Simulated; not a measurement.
Geometry relaxation of TaAl3

System: TaAl3 (I4/mmm, 4 atoms in the cell).
Method: DFT PBEsol, scalar-relativistic, plane waves, PAW, no spin polarisation.

The structure derives from an entry of the Crystallography Open Database. Figures and captions count atoms from 1; the log counts them from 0 in places.

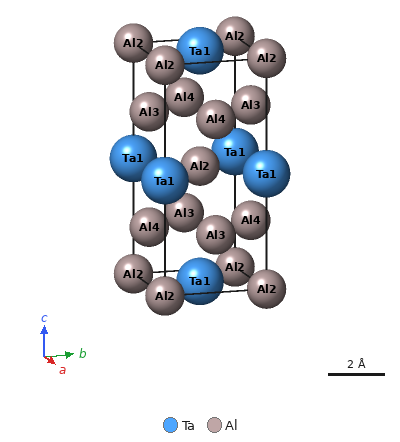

The starting structure (spheres-only view of the cell 2 times as large as that of the calculation, set on its symmetry axes, seen slightly off an axis; atoms are numbered from 1 in the order of the input). An atom can appear more than once, as a periodic image.

## Input file
```yaml
crystal:
  lattice:
    - [-1.9206, 1.9206, 4.2701]
    - [1.9206, -1.9206, 4.2701]
    - [1.9206, 1.9206, -4.2701]
  atoms:
    - { symbol: Ta, position: [0.5, 0.5, 0.0] }
    - { symbol: Al, position: [0.0, 0.0, 0.0] }
    - { symbol: Al, position: [0.75, 0.25, 0.5] }
    - { symbol: Al, position: [0.25, 0.75, 0.5] }
basis:
  ecutwfc: 420
kpoints:
  mp_grid: { grid: [16, 16, 16] }
hamiltonian:
  xc: pbesol
scf:
  occupations: { method: gaussian, width: 0.1 }
output:
  forces: true
  stress: true
  eigenvalues: true
  write_density: true
  write_potential: true
  elf: true
  volumetric_format: npy
relax:
  adjacent_minimum: "off"
  f_tol: 0.005
  max_steps: 80
  cell: { stress_tol: 0.05 }
```

Run on 1 thread of Arm Neoverse V1, 24 GiB of memory available, shared host.

Run as:
```bash
dft run input.yaml --threads 1 --pin off --max-ram 2560MiB --backend cpu --events-out ev --progress --plain --runs-dir out
```

## Log
```
Engine: dft, aarch64-unknown-linux-gnu
Pseudopotentials: kind: paw
Pseudopotential: Ta, paw, valence charge 13, recommended cutoff 420 eV (normal), Ta.paw
Pseudopotential: Al, paw, valence charge 3, recommended cutoff 420 eV (normal), Al.paw
Functional definition: PBEsol
  exchange = pbesol_x
  correlation = pbesol_c
Crystal: 4 atoms, lattice volume = 63.005 Å³
Basis set: ecut = 420 eV, 1219 PW (Γ), exchange–correlation on 72×72×72 points (8 copies of the dense FFT grid, shifted against one another)
Bands: 15, of which v1, the nominal top of the filled ones, is band 11 counted from 1 (10 counted from 0)
Symmetry: 16 space group operations
Space group: I4/mmm (ITA 139), of the structure as read, at distance tolerance 4.0e-5 Å
k-points: 349 of 4096
Non-local potential: Ta, projectors of the file, l = 0: 3, l = 1: 2, l = 2: 2, l = 3: 1
Non-local potential: Al, projectors of the file, l = 0: 2, l = 1: 2, l = 2: 1
PAW form: soft (Blöchl's): semilocal exchange-correlation on the pseudo side does not see the compensation charge
PAW frozen core: Ta, regenerated for the run's functional, and the local potential with it (the file was generated under x = pbe(κ = 0.804, μ = 0.2195149727645171), c = pbe(β = 0.06672455060314922))
PAW frozen core: Al, regenerated for the run's functional, and the local potential with it (the file was generated under x = pbe(κ = 0.804, μ = 0.2195149727645171), c = pbe(β = 0.06672455060314922))
PAW one-centre angular grid: Ta, 590 points (default); XC on 64 Gauss nodes
PAW one-centre angular grid: Al, 110 points (default); XC on 64 Gauss nodes
Initial density: superposition of atomic densities (neutral atoms: chi_scale 0, normalization atom), corrected by the library's trained network
Initial wavefunctions: pseudopotential atomic-orbital guess
Functional: x = pbesol(κ = 0.804, μ = 0.12345679012345678), c = pbesol(β = 0.046)
SCF iter   1: F=—  HF=-11381.415879 eV  |F-HF|=—  |Δ(HF+E_count)|=         —  Δρ=3.50e-3  dr2=1.61e-2  ethr=1.77e-3  ⟨swp⟩=5.6  Hψ=31170  notcnv=0
preconditioner: auto → Kerker (q_TF=auto, 2.289 Å⁻¹)  [metal: Δε(μ)=0.018 eV  Ē_g=6.083 eV  σ=0.100 eV  W_gap=0.10  n_scr=10 (ndim 8)  ℏωp=17.5 eV  f_vac=0.000  D(μ)=0.67/eV (n_scr^D=0)]
SCF iter   2: F=—  HF=-11381.413075 eV  |F-HF|=—  |Δ(HF+E_count)|=   2.80e-3  Δρ=1.38e-3  dr2=1.56e-3  ethr=7.32e-5  ⟨swp⟩=1.1  Hψ=8073  notcnv=0
SCF iter   3: F=—  HF=-11381.412846 eV  |F-HF|=—  |Δ(HF+E_count)|=   2.29e-4  Δρ=4.32e-4  dr2=1.17e-4  ethr=7.11e-6  ⟨swp⟩=2.1  Hψ=6444  notcnv=0
SCF iter   4: F=—  HF=-11381.412831 eV  |F-HF|=—  |Δ(HF+E_count)|=   1.51e-5  Δρ=5.60e-5  dr2=2.58e-6  ethr=5.31e-7  ⟨swp⟩=2.2  Hψ=7445  notcnv=0
SCF iter   5: F=—  HF=-11381.412838 eV  |F-HF|=—  |Δ(HF+E_count)|=   7.41e-6  Δρ=9.72e-6  dr2=1.24e-7  ethr=1.17e-8  ⟨swp⟩=2.0  Hψ=7540  notcnv=0
SCF iter   6: F=-11381.412838 eV  HF=-11381.412838 eV  |F-HF|=1.10e-9  |Δ(HF+E_count)|=   2.34e-8  Δρ=1.65e-6  dr2=1.94e-9  ethr=4.55e-10  ⟨swp⟩=8.5  Hψ=33493  notcnv=0
SCF 1 converged in 6 iterations: F = -11381.412838 eV  dr2 = 1.94e-9
  greatest PAW one-centre occupation: 1.000 electrons in one spin orbital (limit 2), on the Ta atom at site 0 (counted from 0), in its partial waves of l = 0
relax step   1: F+E_penalty+E_count = -11381.41283835 eV  Δ(F+E_penalty+E_count) = +0.000e0 eV  max|allowed force component| = 1.301e-17 eV/Å  Δτ_max = 0.0000 Å  P = -1.470 GPa  Ω = 63.005 Å³  (6 SCF iters, dr2 threshold 1.00e-7 eV, accepted)
Crystal: 4 atoms, lattice volume = 61.773 Å³
Basis set: ecut = 420 eV, 1203 PW (Γ), exchange–correlation on 72×72×72 points (8 copies of the dense FFT grid, shifted against one another)
Initial density: handed on by an earlier stage of this run
Initial wavefunctions: those handed on with the density
iter 1 solved again at ethr=4.08e-6 eV; its pass at ethr=3.10e-3 eV (dr2=8.97e-4 eV) is discarded
SCF iter   1: F=—  HF=-11381.414232 eV  |F-HF|=—  |Δ(HF+E_count)|=         —  Δρ=9.12e-4  dr2=9.71e-4  ethr=4.08e-6  ⟨swp⟩=1.7  Hψ=33858  notcnv=0
preconditioner: auto → Kerker (q_TF=auto, 2.297 Å⁻¹)  [metal: Δε(μ)=0.011 eV  Ē_g=6.182 eV  σ=0.100 eV  W_gap=0.06  n_scr=10 (ndim 8)  ℏωp=17.7 eV  f_vac=0.000  D(μ)=0.66/eV (n_scr^D=0)]
SCF iter   2: F=—  HF=-11381.413962 eV  |F-HF|=—  |Δ(HF+E_count)|=   2.70e-4  Δρ=4.77e-4  dr2=2.15e-4  ethr=4.08e-6  ⟨swp⟩=2.0  Hψ=6359  notcnv=0
SCF iter   3: F=—  HF=-11381.413867 eV  |F-HF|=—  |Δ(HF+E_count)|=   9.49e-5  Δρ=1.22e-4  dr2=1.27e-5  ethr=9.77e-7  ⟨swp⟩=2.4  Hψ=7500  notcnv=0
SCF iter   4: F=—  HF=-11381.413862 eV  |F-HF|=—  |Δ(HF+E_count)|=   4.84e-6  Δρ=2.93e-5  dr2=5.94e-7  ethr=5.79e-8  ⟨swp⟩=2.2  Hψ=7361  notcnv=0
SCF iter   5: F=-11381.413862 eV  HF=-11381.413862 eV  |F-HF|=1.22e-9  |Δ(HF+E_count)|=   2.50e-7  Δρ=2.44e-6  dr2=2.94e-9  ethr=1.82e-9  ⟨swp⟩=9.0  Hψ=36469  notcnv=0
SCF 2 converged in 5 iterations: F = -11381.413862 eV  dr2 = 2.94e-9
relax step   2: F+E_penalty+E_count = -11381.41386158 eV  Δ(F+E_penalty+E_count) = -1.023e-3 eV  max|allowed force component| = 1.648e-17 eV/Å  Δτ_max = 0.0000 Å  P = +1.259 GPa  Ω = 61.773 Å³  energy of the carried Pulay correction = +4.828e-4 eV  (5 SCF iters, dr2 threshold 4.00e-7 eV, accepted)
Crystal: 4 atoms, lattice volume = 62.336 Å³
iter 1 solved again at ethr=8.83e-7 eV; its pass at ethr=3.10e-3 eV (dr2=1.94e-4 eV) is discarded
SCF iter   1: F=—  HF=-11381.416366 eV  |F-HF|=—  |Δ(HF+E_count)|=         —  Δρ=4.79e-4  dr2=2.37e-4  ethr=8.83e-7  ⟨swp⟩=2.0  Hψ=33658  notcnv=0
preconditioner: auto → Kerker (q_TF=auto, 2.294 Å⁻¹)  [metal: Δε(μ)=0.019 eV  Ē_g=6.146 eV  σ=0.100 eV  W_gap=0.10  n_scr=10 (ndim 8)  ℏωp=17.6 eV  f_vac=0.000  D(μ)=0.69/eV (n_scr^D=0)]
SCF iter   2: F=—  HF=-11381.416308 eV  |F-HF|=—  |Δ(HF+E_count)|=   5.83e-5  Δρ=2.59e-4  dr2=6.13e-5  ethr=8.83e-7  ⟨swp⟩=2.0  Hψ=6541  notcnv=0
SCF iter   3: F=—  HF=-11381.416280 eV  |F-HF|=—  |Δ(HF+E_count)|=   2.78e-5  Δρ=5.50e-5  dr2=2.78e-6  ethr=2.79e-7  ⟨swp⟩=2.6  Hψ=7574  notcnv=0
SCF iter   4: F=-11381.416279 eV  HF=-11381.416279 eV  |F-HF|=1.00e-7  |Δ(HF+E_count)|=   1.06e-6  Δρ=1.34e-5  dr2=1.39e-7  ethr=1.82e-9  ⟨swp⟩=10.0  Hψ=38323  notcnv=0
SCF 3 converged in 4 iterations: F = -11381.416279 eV  dr2 = 1.39e-7
relax step   3: F+E_penalty+E_count = -11381.41627908 eV  Δ(F+E_penalty+E_count) = -2.417e-3 eV  max|allowed force component| = 1.475e-17 eV/Å  Δτ_max = 0.0000 Å  P = -0.019 GPa  Ω = 62.336 Å³  energy of the carried Pulay correction = +2.593e-4 eV  (4 SCF iters, dr2 threshold 4.00e-7 eV, accepted)
Initial wavefunctions: pseudopotential atomic-orbital guess (no wavefunctions were taken with the density)
iter 1 solved again at ethr=4.25e-8 eV; its pass at ethr=3.10e-3 eV (dr2=9.35e-6 eV) is discarded
SCF iter   1: F=—  HF=-11381.416027 eV  |F-HF|=—  |Δ(HF+E_count)|=         —  Δρ=1.74e-5  dr2=1.52e-7  ethr=4.25e-8  ⟨swp⟩=3.0  Hψ=46151  notcnv=0
preconditioner: auto → Kerker (q_TF=auto, 2.294 Å⁻¹)  [metal: Δε(μ)=0.018 eV  Ē_g=6.145 eV  σ=0.100 eV  W_gap=0.10  n_scr=10 (ndim 8)  ℏωp=17.6 eV  f_vac=0.000  D(μ)=0.69/eV (n_scr^D=0)]
SCF iter   2: F=—  HF=-11381.416035 eV  |F-HF|=—  |Δ(HF+E_count)|=   8.50e-6  Δρ=9.53e-6  dr2=4.19e-8  ethr=6.92e-10  ⟨swp⟩=2.3  Hψ=8478  notcnv=0
SCF iter   3: F=—  HF=-11381.416035 eV  |F-HF|=—  |Δ(HF+E_count)|=   1.28e-8  Δρ=2.06e-6  dr2=3.19e-9  ethr=1.91e-10  ⟨swp⟩=2.0  Hψ=7561  notcnv=0
SCF iter   4: F=-11381.416035 eV  HF=-11381.416035 eV  |F-HF|=0.00e0  |Δ(HF+E_count)|=   1.46e-9  Δρ=3.73e-7  dr2=3.36e-11  ethr=1.00e-12  ⟨swp⟩=5.1  Hψ=27266  notcnv=0
SCF 4 converged in 4 iterations: F = -11381.416035 eV  dr2 = 3.36e-11
relax step   4: F+E_penalty+E_count = -11381.41603532 eV  Δ(F+E_penalty+E_count) = +2.438e-4 eV  max|allowed force component| = 2.082e-17 eV/Å  Δτ_max = 0.0000 Å  P = -0.026 GPa  Ω = 62.336 Å³  stress off target by 4.78e-2 GPa  SCF on the basis re-selected at this cell (its energy is not comparable with the rows above)  (4 SCF iters)
```

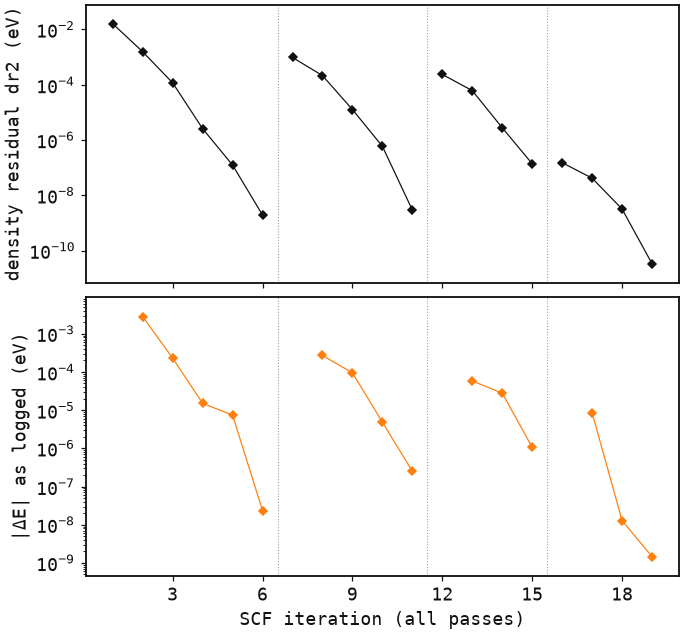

Convergence of the self-consistent field: density residual dr2 and size of the energy change against the SCF iteration. The dotted lines part the SCF passes of the relaxation: geometry steps, rejected trials and re-solves on a re-selected basis. The passes take 6, 5, 4 and 4 iterations.

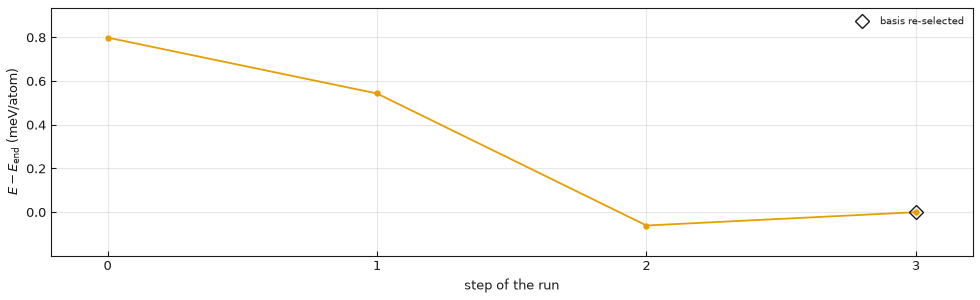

Progress of the relaxation, step by step (the first geometry is step 0 here and step 1 in the log). After 2 geometry steps the energy has fallen by 0.9 meV per atom. All forces vanish by symmetry, so only the cell relaxes. Pressure: −1.47 GPa at the start and −0.03 GPa at the end. No atom moves by more than 0.005 Å relative to the cell. Cell: a = b 3.841 → 3.829 Å (−0.3 %), c 8.540 → 8.503 Å (−0.4 %). Volume −1.1 %. Distances before and after: Ta1–Al3 2.872 → 2.861 Å, Al2–Al3 2.872 → 2.861 Å, Al3–Al4 2.716 → 2.708 Å, Ta1–Al2 2.716 → 2.708 Å. The space group stays I4/mmm (No. 139). A last SCF at the same geometry on a re-selected plane-wave basis shifts the energy by +0.1 meV per atom. (Atoms are counted from 1 in the order of the input.)

```
basis re-selected at this cell: Δ(F+E_penalty+E_count) = +2.438e-4 eV, ΔP = -0.007 GPa vs the last step (what re-selecting the basis moved, of the pressure what is left beyond the Pulay correction that the steps carried, after the strain that the cell walked since its last selection, with what the two solves' SCF thresholds leave and, on support functions, any second-order correction that the steps lacked; it is no measure of the basis error at this ecutwfc). This SCF's stress stands 4.78e-2 GPa from its target on what of the cell is left free (relax.cell.stress_tol is 5.00e-2 GPa) and its largest allowed force component is 2.08e-17 eV/Å (relax.f_tol is 5.00e-3 eV/Å): within both
SCF converged after 4 iterations
Free energy (F): -11381.416035 eV
Harris-Foulkes:  -11381.416035 eV  (|F-HF|=0.00e0)
Internal energy: -11381.412592 eV  (E = F + TS)
E sigma→0 (E₀):  -11381.414314 eV
Entropy (-TS):   -0.003443 eV (-0.861 meV/atom)
Fermi energy:    11.847874 eV
--- Per-component energies (eV) ---
  E_band       = -135.515016
  E_kinetic    = 440.164757
  E_local      = -958.374198  (includes V_loc(G=0)·N_el)
  E_nonlocal   = 49.511870
  E_hartree    = 377.409274
  E_xc         = -337.407174
  E_vxc        = -294.145538  (∫ρ·V_xc dr)
  E_paw        = -9637.902295  (= ΣΔE_a)
  E_vpaw       = -127.490670  (= ΣTr[D̂ρ^β])
  E_aug_tail   = 0.000132  (compensation charges beyond the density's cutoff)
  E_ewald      = -1315.086021
  E_core_change = 0.271064  (= ΣΔE_core)
  E_smearing   = -0.003443  (= −TS)
  E_closure    = 0.000000  (closes the sum)
  Σ components = -11381.416035   (vs F -11381.416035, Δ=0.00e0)
--- Forces (eV/Å), atoms counted from 1 ---
  atom   1  Ta    -0.00000000     0.00000000     0.00000000
  atom   2  Al    -0.00000000    -0.00000000     0.00000000
  atom   3  Al    -0.00000000    -0.00000000    -0.00000000
  atom   4  Al     0.00000000     0.00000000     0.00000000
  max |Σ_I F_I| component: 3.47e-18 eV/Å
--- Stress (GPa, compression-positive) ---
       -0.015777       0.000000       0.000000
        0.000000      -0.015777       0.000000
        0.000000       0.000000      -0.047795
  P = ⅓ Tr σ = -0.0264 GPa (-0.264 kbar)
--- Band table (eV; the first three rows and the last of 349) ---
  k-point 0: bands = ["-55.7084", "-22.3379", "-22.3379", "-22.1565", "0.8686", "7.8123", "8.8456", "8.9422", "9.5922", "9.5922", "12.0045", "13.1637", "13.1637", "13.6288", "13.8131"]
  k-point 1: bands = ["-55.7084", "-22.3399", "-22.3396", "-22.1563", "0.9585", "7.8949", "8.6238", "8.9144", "9.3427", "9.8296", "11.4832", "13.2760", "13.3337", "13.7278", "13.9809"]
  k-point 2: bands = ["-55.7082", "-22.3454", "-22.3443", "-22.1555", "1.2253", "8.1345", "8.2796", "8.7814", "8.8487", "10.1789", "10.5078", "13.4909", "13.5677", "13.5979", "14.8146"]
  k-point 348: bands = ["-55.7084", "-22.3384", "-22.3384", "-22.1621", "2.9945", "3.1330", "8.3802", "10.4824", "10.4824", "10.5331", "11.8051", "11.8051", "12.2097", "14.7495", "17.1453"]
--- Relaxed structure (3 steps of the walk, 3 accepted, 1 SCFs on fresh bases) ---
  F+E_penalty+E_count = -11381.41603532 eV   max|allowed force component| = 2.082e-17 eV/Å   (the final SCF, on the basis selected at the relaxed cell)
  cell:  # Å, volume = 62.3360 Å³
    - [-1.9145595446371144, 1.9145595446371144, 4.25148892784094]
    - [1.9145595446371144, -1.9145595446371144, 4.25148892784094]
    - [1.9145595446371144, 1.9145595446371144, -4.25148892784094]
  atoms:
    - { symbol: Ta, position: [0.5000000000000001, 0.5000000000000001, 2.1219714266431552e-35] }
    - { symbol: Al, position: [-1.1751271235961635e-36, 1.948752479963638e-35, 1.8312397676040217e-35] }
    - { symbol: Al, position: [0.75, 0.2500000000000001, 0.5] }
    - { symbol: Al, position: [0.2500000000000001, 0.75, 0.5] }
```

## Trajectory as extended XYZ (Å, eV, eV/Å), 4 frames, from step=1 to step=4
```
4
Lattice="-1.9206 1.9206 4.2701 1.9206 -1.9206 4.2701 1.9206 1.9206 -4.2701" Properties=species:S:1:pos:R:3:forces:R:3 step=1 energy=-11381.41284 pressure_GPa=-1.47
Ta    0.0000    0.0000    4.2701    0.0000   0.0000   0.0000
Al    0.0000    0.0000    0.0000    0.0000   0.0000   0.0000
Al    0.0000    1.9206    2.1351    0.0000   0.0000   0.0000
Al    1.9206    0.0000    2.1351    0.0000   0.0000   0.0000
4
Lattice="-1.9114 1.9114 4.2269 1.9114 -1.9114 4.2269 1.9114 1.9114 -4.2269" Properties=species:S:1:pos:R:3:forces:R:3 step=2 energy=-11381.41386 pressure_GPa=1.26
Ta    0.0000    0.0000    4.2269    0.0000   0.0000   0.0000
Al    0.0000    0.0000    0.0000    0.0000   0.0000   0.0000
Al    0.0000    1.9114    2.1135    0.0000   0.0000   0.0000
Al    1.9114    0.0000    2.1135    0.0000   0.0000   0.0000
4
Lattice="-1.9146 1.9146 4.2515 1.9146 -1.9146 4.2515 1.9146 1.9146 -4.2515" Properties=species:S:1:pos:R:3:forces:R:3 step=3 energy=-11381.41628 pressure_GPa=-0.02
Ta    0.0000    0.0000    4.2515    0.0000   0.0000   0.0000
Al    0.0000    0.0000    0.0000    0.0000   0.0000   0.0000
Al    0.0000    1.9146    2.1257    0.0000   0.0000   0.0000
Al    1.9146    0.0000    2.1257    0.0000   0.0000   0.0000
4
Lattice="-1.9146 1.9146 4.2515 1.9146 -1.9146 4.2515 1.9146 1.9146 -4.2515" Properties=species:S:1:pos:R:3:forces:R:3 step=4 energy=-11381.41604 pressure_GPa=-0.03
Ta    0.0000    0.0000    4.2515    0.0000   0.0000   0.0000
Al    0.0000    0.0000    0.0000    0.0000   0.0000   0.0000
Al    0.0000    1.9146    2.1257    0.0000   0.0000   0.0000
Al    1.9146    0.0000    2.1257    0.0000   0.0000   0.0000
```

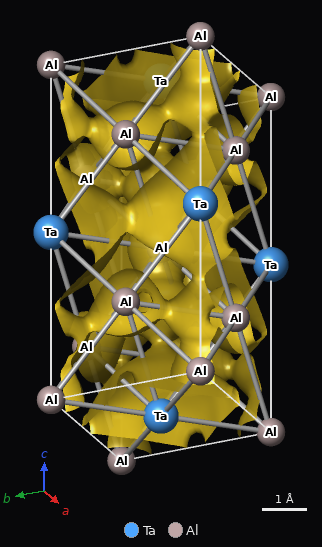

Isosurface of the ELF at 0.45 (yellow), seen at an oblique angle. Core shells and regions of very low density are left out. Sticks mark near contacts. The outline is the cell set on symmetry axes. Values along some short contacts: Ta–Al (2.71 Å): the ELF is about 0.40 at the midpoint, which marks nearly free electrons, as in a simple metal. Al–Al (2.71 Å): the ELF peaks at about 0.65 between the atoms. The plotted fields are those of the smooth pseudo-waves, so they aren't physical inside the PAW spheres.

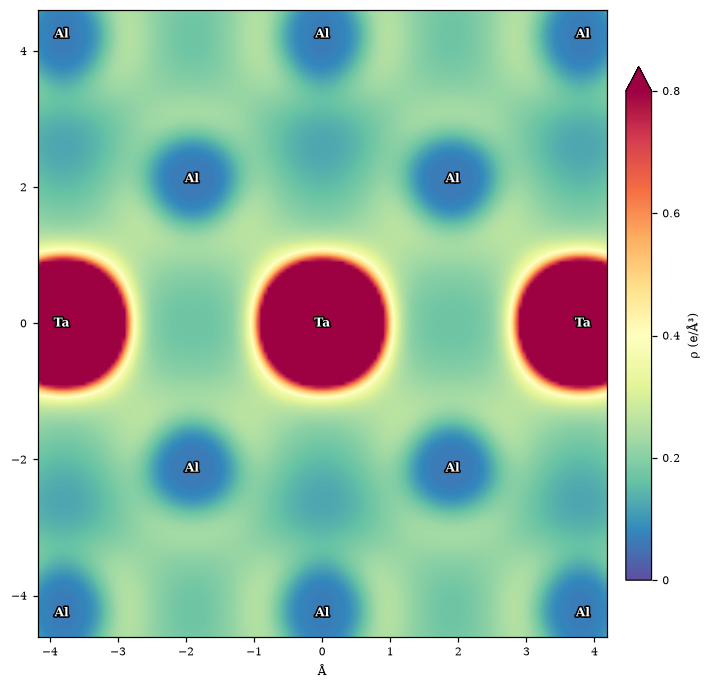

Valence charge density (pseudo) on the (010) plane of the conventional cell. Atoms in the plane: Ta and Al. Ta–Al (2.86 Å): ρ is about 0.27 e/Å³ halfway. Al–Al (2.86 Å): ρ is about 0.21 e/Å³ halfway. Away from the nuclei the density in this plane falls to 0.12 e/Å³ at its lowest.

## Summary

| quantity | value |
| --- | --- |
| outcome | converged |
| space group (tolerance 0.01 Å) | I4/mmm (139) |
| electrons treated | 22 |
| free energy | −11381.4160 eV |
| Fermi energy | 11.848 eV |
| gap on the k-point mesh | none (metallic) |
| pressure | −0.03 GPa |
| final volume | 62.34 Å³ |
| largest force (length of the vector) at the end | under 0.001 eV/Å |
| final cell | a = 5.040 Å, b = 5.040 Å, c = 5.040 Å, α = 135.35°, β = 135.35°, γ = 64.98° |
| wall time | 90 s |
| peak memory | 0.59 GiB |

Spin–orbit coupling is left out, which matters for Ta.
